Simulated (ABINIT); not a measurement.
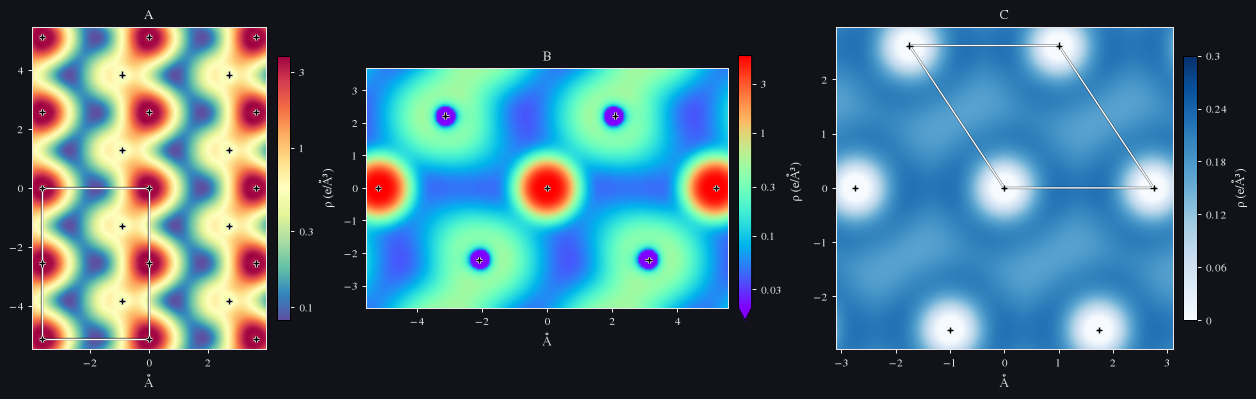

The valence pseudo-density of 3 systems, each on a plane through atoms (crosses mark nuclei in the plane).

All numbers below come from Kohn-Sham DFT of a periodic cell, PBE, JTH PAW PBE v2.0 in ABINIT.

System 1: CaSi₂, the (110) plane of the conventional cell. Space group P-3m1; not relaxed (largest force 0.8 eV/Å).

```xyz
3
Lattice="3.8500 0.0000 0.0000 -1.9250 3.3342 0.0000 0.0000 0.0000 5.2000" Properties=species:S:1:pos:R:3 pbc="T T T"
Ca    0.0000    0.0000    0.0000
Si    1.9250    1.1114    3.1200
Si    0.0000    2.2228    2.0800
```

System 2: BN, the (101) plane of the conventional cell. Space group F-43m; a cell that goes back to a database of computed crystals (as listed there, or changed since), not necessarily the ambient phase.

```
CELL_PARAMETERS angstrom
3.62600 0.00000 0.00000
0.00000 0.00000 -3.62600
0.00000 3.62600 0.00000
ATOMIC_POSITIONS crystal
N 0.25000 0.75000 0.25000
N 0.75000 0.75000 0.75000
N 0.75000 0.25000 0.25000
N 0.25000 0.25000 0.75000
B 0.50000 0.50000 0.00000
B 0.00000 0.50000 0.50000
B 0.00000 0.00000 0.00000
B 0.50000 0.00000 0.50000
```

System 3: Al, the (101̄) plane of the conventional cell. Space group P-1; a cell that goes back to a database of computed crystals (as listed there, or changed since), not necessarily the ambient phase; computed pressure about 4 GPa in this cell.

```cif
data_structure
_symmetry_space_group_name_H-M 'P 1'
_symmetry_Int_Tables_number 1
_cell_length_a 2.6857
_cell_length_b 2.7518
_cell_length_c 2.7864
_cell_angle_alpha 107.055
_cell_angle_beta 109.661
_cell_angle_gamma 110.267
_cell_volume 16.12
loop_
_atom_site_label
_atom_site_type_symbol
_atom_site_fract_x
_atom_site_fract_y
_atom_site_fract_z
_atom_site_occupancy
Al1 Al 0.50000 0.50000 0.50000 1
```

### Match each panel to its system.

Panel A is system 2, BN: the plane holds N and B. B–N (1.57 Å): ρ at the midpoint is about 1.4 e/Å³. Panel B is system 1, CaSi₂: the plane holds Ca and Si. Ca–Si (3.04 Å): ρ at the midpoint is about 0.14 e/Å³. Panel C is system 3, Al: the plane holds Al. Al–Al (2.75 Å): the density is about 0.22 e/Å³ at the midpoint.

Wall-clock times: PBE band structure (2 atoms), 17 s; PBE single point (2 runs), 25 to 60 s each. They ran on one thread of Arm Neoverse V1 or Arm Neoverse V2. Launch command: `abinit run.abi > log 2>&1`. Each time covers all that its run computed. The hosts were shared with other jobs, which can slow a run.
